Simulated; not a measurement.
Single-point calculation of GeW₁₅Se₃₂ (part 2 of 2)

Continued. System: GeW₁₅Se₃₂ (defect cell, 48 atoms in the cell). Method: DFT PBE, scalar-relativistic, plane waves, PAW, spin-polarised; cutoff 420 eV, 1×1×1 k-mesh, Gaussian smearing of 0.05 eV, collinear spins. The structure derives from a Materials Project entry.

Output, continued:
```
  k-point 0 ↑: bands = ["-72.3617", "-72.3588", "-72.3581", "-72.3532", "-72.3513", "-72.3488", "-72.3472", "-72.3460", "-72.3452", "-72.3196", ... 234 levels left out ..., "-11.1663", "-11.1646", "-11.1037", "-11.1032", "-10.9827", "-10.9808", "-10.9702", "-10.9526", "-10.8924", "-10.8904", "-10.8096", "-10.5776", "-10.5754", "-6.3737", "-4.6658", "-4.6648", "-4.5065", "-4.3392", "-3.9282", "-3.9281", "-3.8146", "-3.7605", "-3.7602", "-3.5958", "-3.5928", "-3.5922", "-3.5911", "-3.5477", "-3.5465",
      "-3.4126", "-3.4122", "-3.3120", "-3.2818", "-3.2813", "-3.2596", "-3.2403", "-2.9670", "-2.9654", "-2.9230", "-2.7699", "-2.7686", "-2.5799", "-2.5788", "-2.5527", "-2.5159", "-2.4983", "-2.4970", "-2.4960", "-2.3730", "-2.3720", "-2.3683", "-2.2470", "-2.2458", "-2.0498", "-2.0486", "-2.0435", "-1.9566", "-1.9230", "-1.9213", "-1.8917", "-1.8450", "-1.7793", "-1.7788", "-1.6941", "-1.6926", "-1.5324", "-1.5318", "-1.5154", "-1.5150",
      "-1.4784", "-1.3187", "-1.3159", "-1.1338", "-1.1333", "-0.7148", "-0.6349", "-0.6343", "-0.6099", "-0.6072", "-0.5857", "-0.5834", "-0.5820", "-0.5330", "-0.4791", "-0.4322", "-0.4042", "-0.3263", "-0.3240", "-0.3016", "-0.2990", "-0.1931", "-0.0712", "-0.0566", "-0.0539", "-0.0105", "-0.0090", "-0.0063", "0.0386", "0.0395", "0.1507", "0.2039", "0.2044", "0.2311", "0.2327", "0.3654", "0.4870", "0.4888", "0.6515", "0.6524",
      "0.6758", "0.6933", "0.6950", "0.7328", "0.7492", "0.7504", "0.7760", "1.0766", "1.0791", "1.1236", "1.1791", "1.2494", "1.2510", "1.7311", "1.7738", "1.7766", "2.6617", "3.2597", "3.3200", "3.3264", "3.5795", "3.5829", "3.5929", "3.7083", "3.7089", "3.7257", "3.7432", "3.7451", "3.8184", "3.9793", "3.9827", "4.0233", "4.0942", "4.0955", "4.1258", "4.2855", "4.2879", "4.2960", "4.3072", "4.3142",
      "4.3147", "4.3353", "4.3368", "4.3839", "4.3918", "4.3924", "4.4290", "4.4827", "4.4831", "4.4899", "4.5480", "4.5489", "4.5899", "4.6062", "4.6096", "4.6109", "4.6906", "4.6910", "4.9944", "4.9975", "5.2376", "5.4547", "5.4563", "5.4693", "5.5219", "5.5226", "5.5893", "5.7901", "5.7914", "5.8411", "5.8418", "5.8481", "5.9934", "6.0310", "6.0321", "6.1548", "6.1863", "6.1891", "6.2549", "6.4171",
      "6.4178", "6.5114", "6.5224", "6.8788", "6.9469", "7.1403", "7.1806", "7.1963", "7.2067", "7.2368", "7.3087"]
  k-point 0 ↓: bands = ["-72.3455", "-72.3422", "-72.3413", "-72.3164", "-72.3128", "-72.3100", "-72.3045", "-72.3019", "-72.3001", "-72.2617", ... 234 levels left out ..., "-11.1574", "-11.1557", "-11.0863", "-11.0855", "-10.9775", "-10.9757", "-10.9675", "-10.9518", "-10.8850", "-10.8831", "-10.7965", "-10.5579", "-10.5551", "-6.3464", "-4.6334", "-4.6327", "-4.4860", "-4.3277", "-3.8956", "-3.8950", "-3.7786", "-3.7338", "-3.7334", "-3.5821", "-3.5708", "-3.5522", "-3.5515", "-3.5134", "-3.5118",
      "-3.4038", "-3.4034", "-3.2942", "-3.2712", "-3.2705", "-3.2494", "-3.2273", "-2.9424", "-2.9408", "-2.9045", "-2.7297", "-2.7282", "-2.5541", "-2.5534", "-2.5307", "-2.4835", "-2.4591", "-2.4581", "-2.4496", "-2.3557", "-2.3546", "-2.3306", "-2.2158", "-2.2146", "-2.0366", "-2.0356", "-2.0199", "-1.9451", "-1.9124", "-1.9107", "-1.8705", "-1.8299", "-1.7591", "-1.7580", "-1.6441", "-1.6413", "-1.5205", "-1.5199", "-1.4943", "-1.4939",
      "-1.4503", "-1.3012", "-1.2932", "-1.1197", "-1.1192", "-0.6774", "-0.5952", "-0.5949", "-0.5937", "-0.5925", "-0.5725", "-0.5635", "-0.5622", "-0.5133", "-0.4667", "-0.4138", "-0.3925", "-0.3087", "-0.3067", "-0.2887", "-0.2861", "-0.1282", "-0.0630", "-0.0466", "-0.0444", "0.0019", "0.0254", "0.0272", "0.0492", "0.0502", "0.1703", "0.2537", "0.2546", "0.2566", "0.2585", "0.4449", "0.5208", "0.5224", "0.6748", "0.6759",
      "0.7021", "0.7451", "0.7460", "0.7478", "0.7975", "0.7981", "0.8206", "1.1001", "1.1025", "1.1733", "1.2162", "1.2909", "1.2925", "1.9089", "2.0587", "2.0615", "2.7390", "3.4596", "3.4614", "3.4899", "3.5957", "3.5991", "3.6257", "3.7525", "3.7546", "3.7706", "3.8315", "3.8337", "3.9006", "4.0224", "4.0244", "4.0606", "4.1173", "4.1187", "4.1860", "4.3102", "4.3122", "4.3214", "4.3237", "4.3633",
      "4.3648", "4.4211", "4.4214", "4.4231", "4.4386", "4.4388", "4.4632", "4.4983", "4.4989", "4.5231", "4.5772", "4.5778", "4.6213", "4.6258", "4.6404", "4.6412", "4.7393", "4.7399", "5.0044", "5.0074", "5.2575", "5.4839", "5.4849", "5.4921", "5.5442", "5.5450", "5.6155", "5.8424", "5.8433", "5.8611", "5.8620", "5.8722", "6.0116", "6.0596", "6.0611", "6.1727", "6.2186", "6.2206", "6.2814", "6.4599",
      "6.4608", "6.5153", "6.5483", "6.8946", "6.9541", "7.1492", "7.1924", "7.2104", "7.2204", "7.2499", "7.3291"]
--- Löwdin populations: 48 sites ---
  site symbol       q [e]    m [muB]
     0     Ge     13.7573    -0.0289
     1      W     13.5671     0.2772
     2      W     13.5681     0.2715
     3      W     13.6204     0.0037
     4      W     13.6111     0.0176
     5      W     13.6198     0.0047
     6      W     13.5999     0.0095
     7      W     13.5692     0.2634
     8      W     13.5667     0.2806
     9      W     13.5996     0.0099
    10      W     13.6201     0.0040
    11      W     13.5690     0.2648
    12      W     13.6113     0.0162
    13      W     13.6109     0.0184
    14      W     13.5672     0.2768
    15      W     13.6003     0.0079
    16     Se     16.0760     0.0029
    17     Se     16.1305     0.0253
    18     Se     16.1024     0.0019
    19     Se     16.0987     0.0091
    20     Se     16.1308     0.0248
    21     Se     16.0762     0.0030
    22     Se     16.0863    -0.0040
    23     Se     16.0764     0.0029
    24     Se     16.1020     0.0020
    25     Se     16.0763     0.0027
    26     Se     16.0763     0.0030
    27     Se     16.0987     0.0096
    28     Se     16.0992     0.0089
    29     Se     16.1015     0.0021
    30     Se     16.0766     0.0028
    31     Se     16.1306     0.0257
    32     Se     16.0760     0.0029
    33     Se     16.1306     0.0252
    34     Se     16.1025     0.0019
    35     Se     16.0987     0.0091
    36     Se     16.1307     0.0242
    37     Se     16.0762     0.0030
    38     Se     16.0861    -0.0040
    39     Se     16.0765     0.0029
    40     Se     16.1021     0.0019
    41     Se     16.0763     0.0027
    42     Se     16.0763     0.0030
    43     Se     16.0985     0.0097
    44     Se     16.0992     0.0089
    45     Se     16.1016     0.0021
    46     Se     16.0765     0.0028
    47     Se     16.1309     0.0254
  spilling = 0.004436 (of n_electrons = 736.000000)
--- Bader charges: 48 sites ---
  site symbol  charge [e]  shift [e]    m [muB]
     0     Ge      0.8553     0.0020     0.0066
     1      W      1.1144     0.0024     0.2458
     2      W      1.1136     0.0024     0.2407
     3      W      1.0675     0.0022     0.0033
     4      W      1.0650     0.0022     0.0167
     5      W      1.0677     0.0022     0.0041
     6      W      1.0922     0.0022     0.0083
     7      W      1.1129     0.0023     0.2336
     8      W      1.1144     0.0024     0.2490
     9      W      1.0920     0.0022     0.0086
    10      W      1.0675     0.0022     0.0035
    11      W      1.1133     0.0023     0.2350
    12      W      1.0645     0.0022     0.0155
    13      W      1.0654     0.0022     0.0174
    14      W      1.1142     0.0023     0.2456
    15      W      1.0919     0.0023     0.0069
    16     Se     -0.5331     0.0012     0.0068
    17     Se     -0.5300     0.0011     0.0361
    18     Se     -0.5499     0.0011     0.0189
    19     Se     -0.5438     0.0011     0.0091
    20     Se     -0.5305     0.0011     0.0357
    21     Se     -0.5331     0.0012     0.0070
    22     Se     -0.5340     0.0012    -0.0025
    23     Se     -0.5334     0.0012     0.0070
    24     Se     -0.5500     0.0011     0.0187
    25     Se     -0.5333     0.0012     0.0067
    26     Se     -0.5333     0.0012     0.0071
    27     Se     -0.5438     0.0011     0.0095
    28     Se     -0.5441     0.0011     0.0088
    29     Se     -0.5499     0.0010     0.0181
    30     Se     -0.5335     0.0012     0.0067
    31     Se     -0.5299     0.0011     0.0364
    32     Se     -0.5332     0.0012     0.0068
    33     Se     -0.5301     0.0011     0.0360
    34     Se     -0.5498     0.0011     0.0189
    35     Se     -0.5439     0.0011     0.0091
    36     Se     -0.5304     0.0011     0.0351
    37     Se     -0.5332     0.0012     0.0070
    38     Se     -0.5341     0.0012    -0.0025
    39     Se     -0.5334     0.0012     0.0070
    40     Se     -0.5498     0.0011     0.0186
    41     Se     -0.5335     0.0012     0.0067
    42     Se     -0.5333     0.0012     0.0071
    43     Se     -0.5439     0.0011     0.0095
    44     Se     -0.5441     0.0011     0.0088
    45     Se     -0.5499     0.0011     0.0181
    46     Se     -0.5336     0.0012     0.0067
    47     Se     -0.5301     0.0011     0.0362
  estimated error of the sums over rays = 8.4e-4 e
```

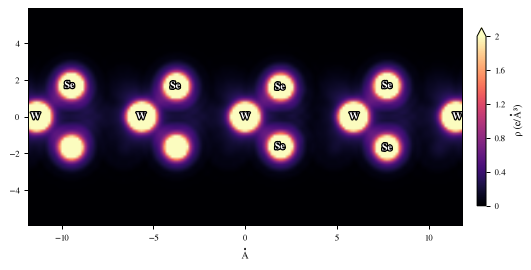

Fig. 1: Valence electron density on the (11̄0) plane of the calculation cell, a cut from vacuum to vacuum. The section cuts through W and Se sites. W–Se (2.51 Å): the density is about 0.6 e/Å³ at the midpoint. W–Se (2.55 Å): ρ is about 0.56 e/Å³ halfway. The density dies away to nearly zero in the vacuum. In a PAW calculation such maps are meaningful between the atoms, not at the nuclei.

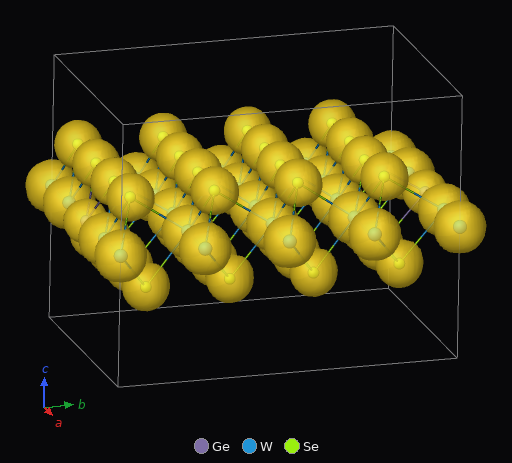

Fig. 2: Isosurface of the valence charge density (pseudo) at 0.8 e/Å³ (yellow), seen slightly off an axis. Sticks mark near contacts. At this value the density breaks into separate islands; it holds about 75 % of the electrons treated as valence (semicore included). It is pinched off along the W–Se (2.51 Å), Ge–Se (2.58 Å) and W–Se (2.55 Å) contacts. On the grid the lowest density along these lines, outside the cores, is 0.59 e/Å³ (W–Se, 2.51 Å), 0.32 e/Å³ (Ge–Se, 2.58 Å) and 0.53 e/Å³ (W–Se, 2.55 Å).

This output came from the following input.

The input:
```yaml
crystal:
  lattice:
    - [-6.635875, 11.493672, 1.0e-06]
    - [6.635876, 11.493672, 2.0e-06]
    - [1.658969, 2.873418, -16.658142]
  atoms:
    - { symbol: Ge, position: [0.4998959556, -0.0001313696, -4.69391e-05], spin: 0.2 }
    - { symbol: W, position: [0.5036341351, 0.2564718856, -0.0001531352], spin: 0.17 }
    - { symbol: W, position: [0.7568422987, 0.0032840239, -0.0001531021], spin: 0.17 }
    - { symbol: W, position: [-0.0005944743, 0.0007782628, -0.0001096885] }
    - { symbol: W, position: [-0.0004249688, 0.2497957057, -0.0001070609] }
    - { symbol: W, position: [-0.0005672758, 0.499133413, -0.0001155493] }
    - { symbol: W, position: [0.0005707222, 0.7493572735, -0.0001033278] }
    - { symbol: W, position: [0.2397408838, 0.0030987548, -0.0001208016], spin: 0.16 }
    - { symbol: W, position: [0.2397395593, 0.2564531893, -0.0001293973], spin: 0.17 }
    - { symbol: W, position: [0.2496928047, 0.5003300889, -0.0001001517] }
    - { symbol: W, position: [0.5009504357, 0.4991871551, -0.0001101989] }
    - { symbol: W, position: [0.5032359138, 0.7396327543, -0.0001211537], spin: 0.16 }
    - { symbol: W, position: [0.7502968779, 0.2498733512, -0.0001348775] }
    - { symbol: W, position: [0.750105228, 0.4993818389, -0.0001162846] }
    - { symbol: W, position: [0.7566332942, 0.739612311, -0.0001337482], spin: 0.17 }
    - { symbol: W, position: [0.2496819114, 0.7492990137, -8.14003e-05] }
    - { symbol: Se, position: [0.8359992019, 0.1102241428, 0.8973525838] }
    - { symbol: Se, position: [0.3256350735, 0.1112686457, 0.9018618469], spin: 0.2 }
    - { symbol: Se, position: [0.3337984022, 0.3569614931, 0.9006403576] }
    - { symbol: Se, position: [0.332799412, 0.6085215006, 0.8989209086] }
    - { symbol: Se, position: [0.5873579082, 0.1114748732, 0.9018616178], spin: 0.2 }
    - { symbol: Se, position: [0.5849466416, 0.3613273797, 0.8973773493] }
    - { symbol: Se, position: [0.8333400422, 0.3582265784, 0.8992906575] }
    - { symbol: Se, position: [0.8357722243, 0.6046220283, 0.8974213751] }
    - { symbol: Se, position: [0.8324060128, 0.8582861, 0.9006408633] }
    - { symbol: Se, position: [0.0792218188, 0.1101205694, 0.8974053436] }
    - { symbol: Se, position: [0.0791683835, 0.3611733534, 0.8974159249] }
    - { symbol: Se, position: [0.0834923859, 0.6084894352, 0.8989701107] }
    - { symbol: Se, position: [0.0835498122, 0.8577346367, 0.8989720332] }
    - { symbol: Se, position: [0.3336028563, 0.8582083239, 0.9006145487] }
    - { symbol: Se, position: [0.5847913098, 0.6046038945, 0.897443974] }
    - { symbol: Se, position: [0.5868565915, 0.8500856053, 0.9018858902], spin: 0.2 }
    - { symbol: Se, position: [0.8359373434, 0.058970725, 0.1023784492] }
    - { symbol: Se, position: [0.325526059, 0.0623462774, 0.0979393222], spin: 0.2 }
    - { symbol: Se, position: [0.3338442475, 0.3073346741, 0.0991195409] }
    - { symbol: Se, position: [0.3328364325, 0.5580019125, 0.1008665259] }
    - { symbol: Se, position: [0.5873487375, 0.0624151661, 0.0979015152], spin: 0.2 }
    - { symbol: Se, position: [0.5849501371, 0.3100145379, 0.1023502968] }
    - { symbol: Se, position: [0.8333056393, 0.3079318377, 0.1004310665] }
    - { symbol: Se, position: [0.8357640522, 0.5534071933, 0.1023393763] }
    - { symbol: Se, position: [0.832421009, 0.8086898065, 0.0991223383] }
    - { symbol: Se, position: [0.0792467451, 0.0588750156, 0.1023609206] }
    - { symbol: Se, position: [0.0791861549, 0.3099327971, 0.1023510113] }
    - { symbol: Se, position: [0.0834904208, 0.5580293295, 0.1007941056] }
    - { symbol: Se, position: [0.0835240883, 0.8073020747, 0.1008097796] }
    - { symbol: Se, position: [0.3336399398, 0.8085829521, 0.0991634618] }
    - { symbol: Se, position: [0.5847919583, 0.5534110118, 0.1023111089] }
    - { symbol: Se, position: [0.5869612586, 0.800997379, 0.0979233858], spin: 0.2 }
magnetization:
  spin_polarized: true
basis:
  ecutwfc: 420
  fft_grid_basis: typed
kpoints:
  mp_grid: { grid: [1, 1, 1] }
hamiltonian:
  xc: pbe
  pseudopotentials: { kind: paw }
scf:
  occupations: { method: gaussian, width: 0.05 }
output:
  forces: true
  stress: false
  eigenvalues: true
  bader: true
  write_density: true
  volumetric_format: npy
  populations: true
```

Command:
```bash
dft run input.yaml --threads 8 --pin off --max-ram 16384MiB --backend cpu --events-out ev --progress --plain --runs-dir out
```

Summary:

```csv
quantity,value
outcome,converged
electrons treated,736
free energy,−335100.8657 eV
Fermi energy,1.980 eV
gap on the k-point mesh,0.15 eV
net moment of the cell,2.00 μB
integrated absolute moment,2.37 μB
largest force (length of the vector),0.030 eV/Å
hardware,"8 threads of Arm Neoverse V2, 24 GiB of memory available, shared host"
wall time,1.9 min (CPU time 15 min)
peak memory,5.9 GiB
```

Remarks:

Warnings of the run: no lower state was ruled out. The mesh needn't hold the band edges, so the true gap of this method can differ. Spin–orbit coupling is left out, which matters for W. The k-point mesh may be coarse for a cell of this size, so the results may not be converged.
